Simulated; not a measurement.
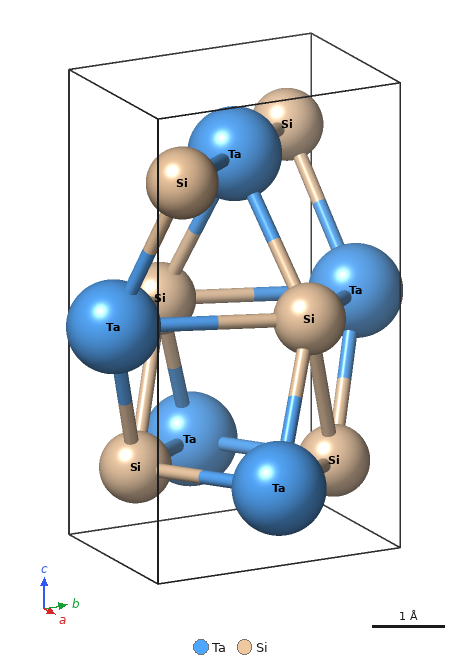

Ball-and-stick drawing of the structure, looking slightly off an axis. The lines enclose the simulation cell; boundary atoms appear with their images.

The input file of the run:
```yaml
crystal:
  lattice:
    - [4.7796805937, 0.0, 0.0]
    - [-2.3898402968, 4.1393248162, 0.0]
    - [0.0, 0.0, 6.5552349491]
  atoms:
    - { symbol: Ta, position: [0.5, 0.0, 0.5] }
    - { symbol: Ta, position: [0.5, 0.5, 0.8333333333] }
    - { symbol: Ta, position: [0.0, 0.5, 0.1666666667] }
    - { symbol: Si, position: [0.1583094661, 0.3166189323, 0.5] }
    - { symbol: Si, position: [0.8416905339, 0.1583094661, 0.8333333333] }
    - { symbol: Si, position: [0.6833810677, 0.8416905339, 0.1666666667] }
    - { symbol: Si, position: [0.8416905339, 0.6833810677, 0.5] }
    - { symbol: Si, position: [0.1583094661, 0.8416905339, 0.8333333333] }
    - { symbol: Si, position: [0.3166189323, 0.1583094661, 0.1666666667] }
basis:
  ecutwfc: 500
kpoints:
  mp_grid: { grid: [12, 12, 6] }
  band_path:
    path:
      - [[0.0, 0.0, 0.0], [0.5, 0.0, 0.0], [0.33333333, 0.33333333, 0.0], [0.0, 0.0, 0.0], [0.0, 0.0, 0.5], [0.5, 0.0, 0.5], [0.33333333, 0.33333333, 0.5], [0.0, 0.0, 0.5]]
      - [[0.5, 0.0, 0.5], [0.5, 0.0, 0.0]]
      - [[0.33333333, 0.33333333, 0.5], [0.33333333, 0.33333333, 0.0]]
    npoints: 14
hamiltonian:
  xc: r2scan
scf:
  occupations: { method: gaussian, width: 0.1 }
  n_extra_bands: 22
output:
  forces: true
  stress: true
  eigenvalues: true
  populations: true
  dos: { projected: true, de: 0.02, nscf_kmesh: { grid: [18, 18, 9] } }
  bader: true
```
Run as:
```sh
dft run input.yaml --threads 2 --pin off --max-ram 5120MiB --backend cpu --events-out ev --progress --plain --runs-dir out
```

Computational set-up: DFT r2SCAN, scalar-relativistic, plane waves, PAW, wavefunction cutoff 500 eV, a 12×12×6 grid in reciprocal space, Gaussian smearing of 0.1 eV, no spin polarisation.

Question: What net charge does each kind of atom have (Bader)?

Answer: Ta +0.95 e; Si -0.48 e.

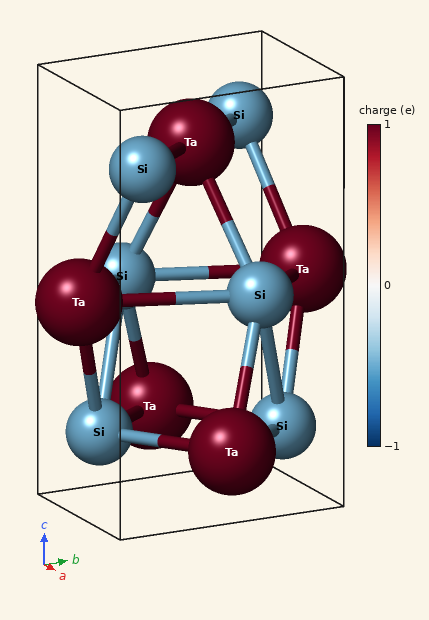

The atoms coloured by those charges.

Starting structure: a structure as deposited in the Crystallography Open Database. Earlier steps of the study, as a rule a relaxation of our own, may have changed the cell and positions, so they can lie some per cent off the listed ones. A calculation with the program used it as input.

Cost: the r2SCAN single point behind this (9 atoms in its input) took 6.3 min of wall time on 2 threads of Intel Xeon at 2.5 GHz (Skylake/Cascade Lake), with a peak memory of 1.4 GiB. The host was shared with other jobs. The program was a development build.
